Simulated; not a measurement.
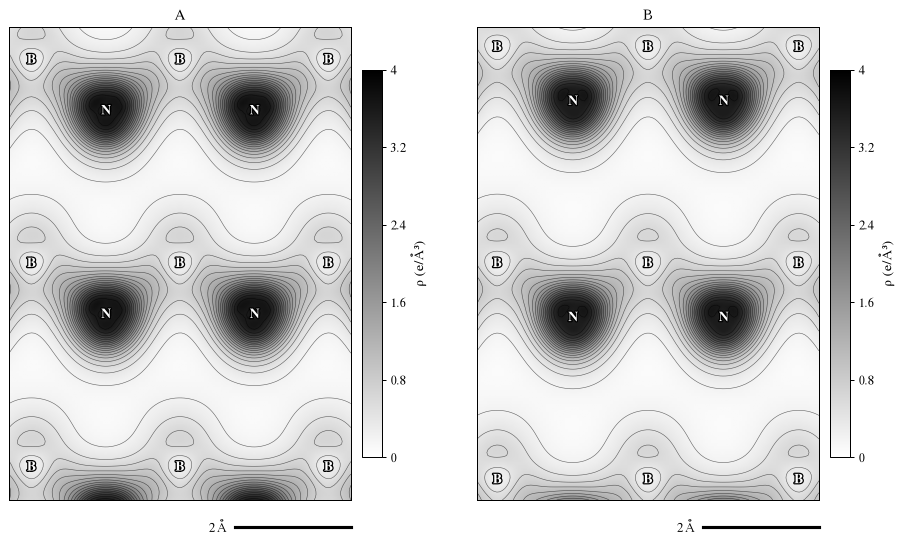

BN. The valence electron density of two cells that differ in size and shape, on the (101̄) plane of each (indices in the axes of the calculation cell), at one length scale and on one colour scale: B has 6.3 Å³ an atom and A 5.8.

Space group I-4m2; a cell that goes back to a database of computed crystals (as listed there, or changed since), not necessarily the ambient phase.

Level of theory: DFT r2SCAN, scalar-relativistic, plane waves, PAW.

In a PAW calculation such maps are meaningful between the atoms, not at the nuclei.

The larger cell:

```cif
data_structure
_symmetry_space_group_name_H-M 'P 1'
_symmetry_Int_Tables_number 1
_cell_length_a 2.6027
_cell_length_b 2.6027
_cell_length_c 2.6409
_cell_angle_alpha 59.514
_cell_angle_beta 59.514
_cell_angle_gamma 60.973
_cell_volume 12.64
loop_
_atom_site_label
_atom_site_type_symbol
_atom_site_fract_x
_atom_site_fract_y
_atom_site_fract_z
_atom_site_occupancy
B1 B 0.00000 0.00000 0.00000 1
N1 N 0.75000 0.75000 0.75000 1
```

The smaller cell: a = 2.565 Å, b = 2.565 Å, c = 2.487 Å, α = 61.00°, β = 61.00°, γ = 58.00°.

Question: What changes from the larger cell to the smaller?

Answer: From the larger cell to the smaller, the shortest B–N contact goes from 1.60 to 1.56 Å, and the density at its midpoint from 1.3 to 1.5 e/Å³; the pressure goes from −25 to 7 GPa; the Kohn–Sham gap goes from 4.4 eV to 4.5 eV.

Time and hardware: of two timed runs behind this (r2SCAN single point; inputs of 2 atoms), the shorter took 10 s of wall time and the longer 12 s, on one thread of Intel Xeon at 2.5 GHz (Skylake/Cascade Lake). Launch command: `dft run input.yaml --threads 1 --pin off --max-ram 2560MiB --backend cpu --events-out ev --progress --plain --runs-dir out`. The hosts were shared, and the program was a development build.
